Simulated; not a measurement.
Start from this file.

```yaml
crystal:
  lattice:
    - [3.97563, 0.00000, 0.00000]
    - [-1.98781, 3.44299, 0.00000]
    - [0.00000, 0.00000, 4.83264]
  atoms:
    - { symbol: Al, position: [0.00000, 0.00000, 0.00000] }
    - { symbol: Al, position: [0.33333, 0.66667, 0.35300] }
    - { symbol: Al, position: [0.66667, 0.33333, 0.64700] }
    - { symbol: Cu, position: [0.33333, 0.66667, 0.84378] }
    - { symbol: Cu, position: [0.66667, 0.33333, 0.15622] }
```

> Work out the structure from the coordinates.

Chemical formula Al$_{3}$Cu$_{2}$. Its lattice is primitive hexagonal, its space group P-3m1 (No. 164). Atoms per cell: 5 (3 Al, 2 Cu).

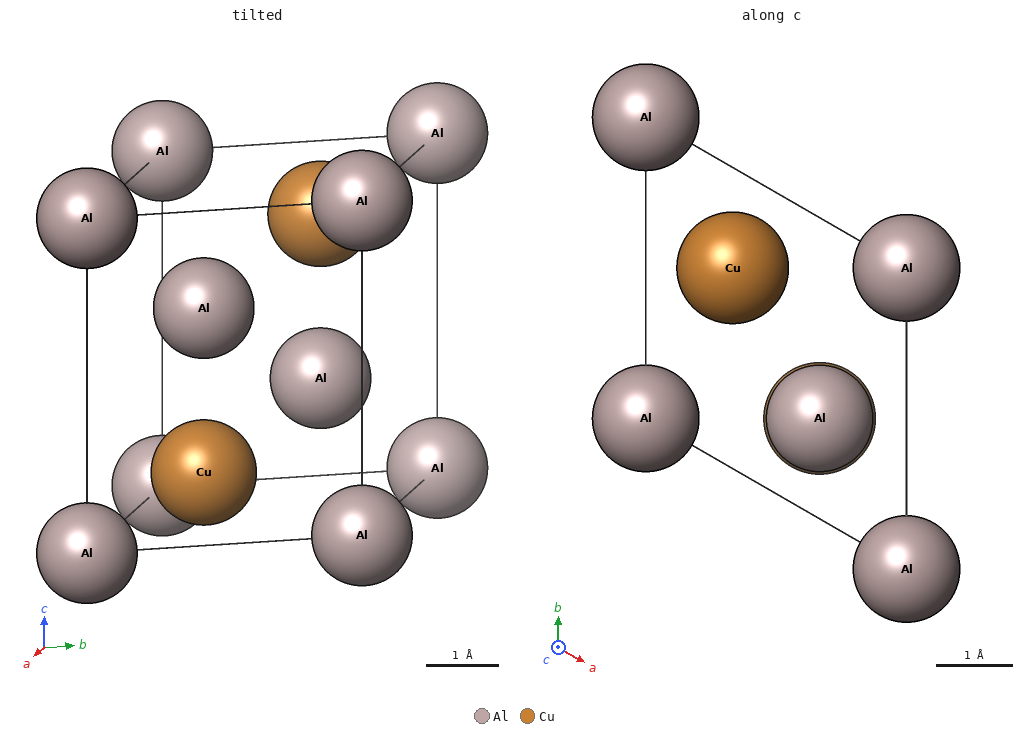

An orthographic spheres-only view of the structure, slightly off an axis and along the c axis. The wireframe shows the conventional unit cell. Colours: aluminium light grey, copper orange.

Origin of the cell: a structure listed in the Materials Project. Later steps of the study changed the cell or its atoms. The atoms were relaxed in a fixed cell with DFT PBEsol, scalar-relativistic, plane waves, PAW.

At this level of theory the cell isn't at rest (compressed, at 13 GPa), so its distances can differ from those at equilibrium, the more so the softer the solid.

The PBEsol relaxation behind this (5 atoms in its input) took 40 s on one thread of Intel Xeon Platinum 8259CL (Skylake/Cascade Lake), with a peak memory of 0.54 GiB. The command was `dft run input.yaml --threads 1 --pin off --max-ram 2560MiB --backend cpu --events-out ev --progress --plain --runs-dir out`. The host was shared, and the program was a development build.
